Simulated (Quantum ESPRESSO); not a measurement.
System: CuO, space group Cc (No. 9), 4 atoms in the primitive cell.

```xyz
4
Lattice="2.3447 -1.7134 0.0000 2.3447 1.7134 0.0000 -0.8606 0.0000 5.0594" Properties=species:S:1:pos:R:3 pbc="T T T"
Cu    0.7420   -0.8457    2.5297
Cu    1.1723    0.8457    0.0000
O     1.6421    0.2841    3.8133
O     2.0724   -0.2841    1.2836
```

Quantum ESPRESSO 7.5; PBEsol, GBRV 1.5 PBEsol, no spin polarisation, no spin-orbit coupling, 10×10×5 k mesh, 762 eV cutoff, Fermi-Dirac smearing of 0.05 eV.

What does the calculation give for the electronic structure? The path is Γ–Y–F|L–I|I1–Z–F1|Y–X1|X–Γ–N|M–Γ.

A metal: 2 bands cross the Fermi level along this path. Bands cross the Fermi level on Γ–Y, I1–Z, Z–F1, X–Γ, Γ–N and M–Γ, and not on Y–F, L–I and Y–X1. At Y the nearest levels lie 0.67 eV below and 1.08 eV above the Fermi level.

The run has no spin polarisation, though such a crystal can be magnetic. Semilocal functionals often make such compounds metallic where correlation or magnetic order opens a gap, which also shifts bond lengths. Bands are joined in order of energy, so crossings between the computed points show as kinks or gaps. In reduced coordinates of the cell that was run, Y is (−0.5, −0.5, 0), F is (−0.525, −0.525, 0.326), L is (−0.5, −0.5, 0.5), I is (−0.634, −0.366, 0.5), I1 is (−0.366, 0.366, 0.5), Z is (0, 0, 0.5), F1 is (−0.475, −0.475, 0.674), X1 is (−0.613, −0.387, 0), X is (−0.387, 0.387, 0), N is (−0.5, 0, 0) and M is (−0.5, 0, 0.5).

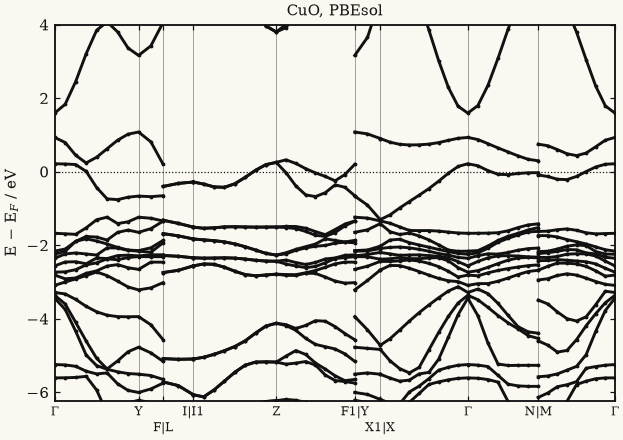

Band structure. Energies are counted from the Fermi level.

Cost: the PBEsol band structure behind this (4 atoms in its input) took 2 min of wall time on 2 MPI ranks of Arm Neoverse V2. The host was shared with other jobs, which can slow a run.
